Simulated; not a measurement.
Co$_{3}$N

```
Co N
1.0
     4.63075    0.00000    0.00000
    -2.31537    4.01034    0.00000
     0.00000    0.00000    4.35939
Co N
6 2
Cartesian
  1.4987 0.0000 0.0000
  1.5660 2.7124 0.0000
  3.1320 0.0000 2.1797
  -0.7494 1.2979 0.0000
  0.7494 1.2979 2.1797
  -1.5660 2.7124 2.1797
  0.0000 2.6736 1.0898
  2.3154 1.3368 3.2695
```

Space group P6₃22; a cell that goes back to a database of computed crystals (as listed there, or changed since), not necessarily the ambient phase; not relaxed (largest force 0.3 eV/Å); computed pressure about −11 GPa in this cell; spin-polarised.

These are results of Kohn-Sham DFT of a periodic cell, PBE, built-in PAW, not measurements.

> What will maps of the valence pseudo-density, electron localisation function and spin density show?

Co–N (1.91 Å): the density is about 0.82 e/Å³ at the midpoint; the ELF peaks at about 0.80 in the valence shell of N, 0.6 Å from its nucleus, and is about 0.25 at the midpoint.
The largest spin moments sit on Co: +1.0 μB (×6) in one cell of 8 atoms: parallel moments (a ferromagnetic arrangement) in this solution. The cell of the calculation (8 atoms) carries 6.3 μB of net spin moment.

> Metal or insulator at this level of theory?

It has no gap at the Fermi level in this calculation; for some compounds with open d or f shells that is a failure of the functional, or of the magnetic order tried, and not a property.

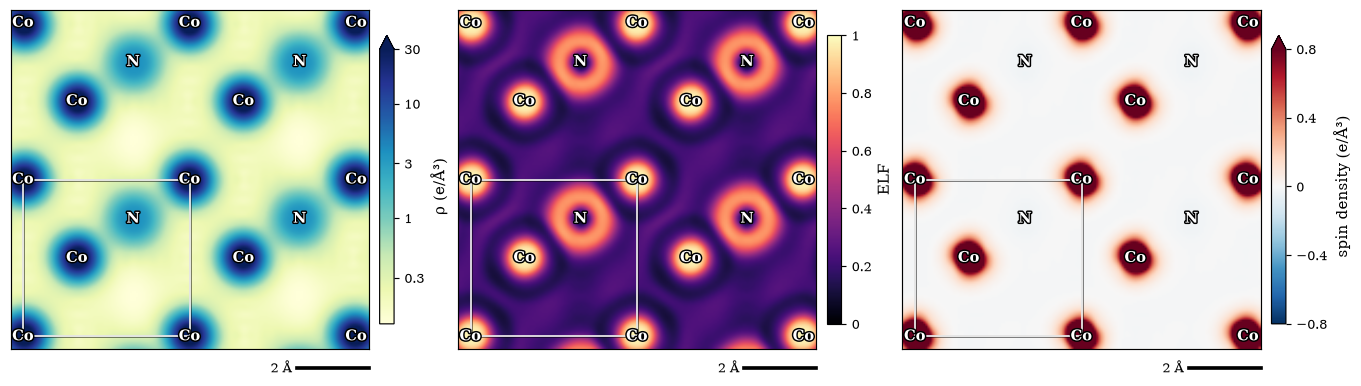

Computed valence pseudo-density, electron localisation function and spin density on the (100) plane of the conventional cell, in this order. 

In a PAW calculation such maps are meaningful between the atoms, not at the nuclei.

The PBE single point behind this (8 atoms in its input) needed 14 s of wall time on 4 threads of Intel Xeon Platinum 8375C (Ice Lake), with a peak memory of 0.68 GiB. The command was `dft run input.yaml --threads 4 --pin off --max-ram 10240MiB --backend cpu --events-out ev --progress --plain --runs-dir out`. The host was shared, so the time is rough. The program was a development build.
